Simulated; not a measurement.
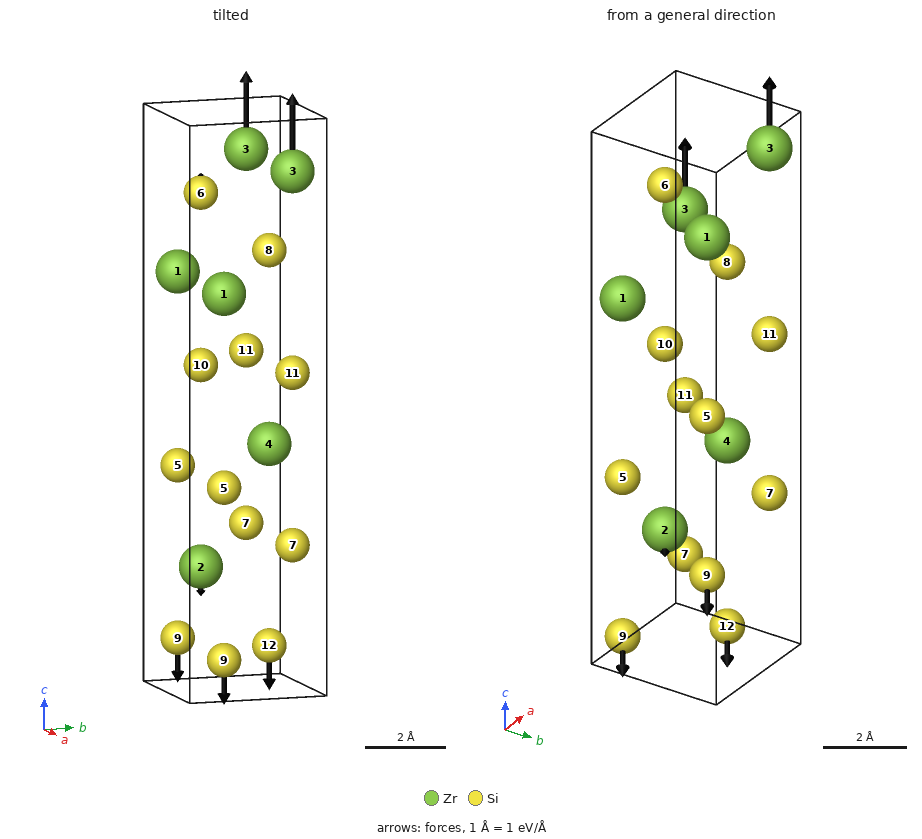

The structure above is drawn in spheres-only style and viewed slightly off an axis and from a general direction. The simulation cell is drawn as a box. The arrows are the computed forces on the atoms.

System: ZrSi2. Setup: unnamed code, DFT PBEsol, scalar-relativistic, plane waves, PAW; plane waves to 420 eV, a 13×13×4 k-point grid, Gaussian smearing of 0.15 eV, no spin polarisation.

> Could this be the end point of a relaxation?

No. The atoms still feel forces of up to about 1.5 eV/Å, far above a usual threshold of 0.01 to 0.03 eV/Å.

> Find the atom with the largest force.

Zr3, about 1.5 eV/Å.

Origin of the cell: a structure as deposited in the Crystallography Open Database. The cell was then strained or its atoms displaced on purpose. A calculation with the program used it as input.

The PBEsol single point behind this (12 atoms in its input) took 53 s on 2 threads of Intel Xeon 6975P-C (Granite Rapids), with a peak memory of 1.2 GiB. The host was shared with other jobs. The program was a development build.
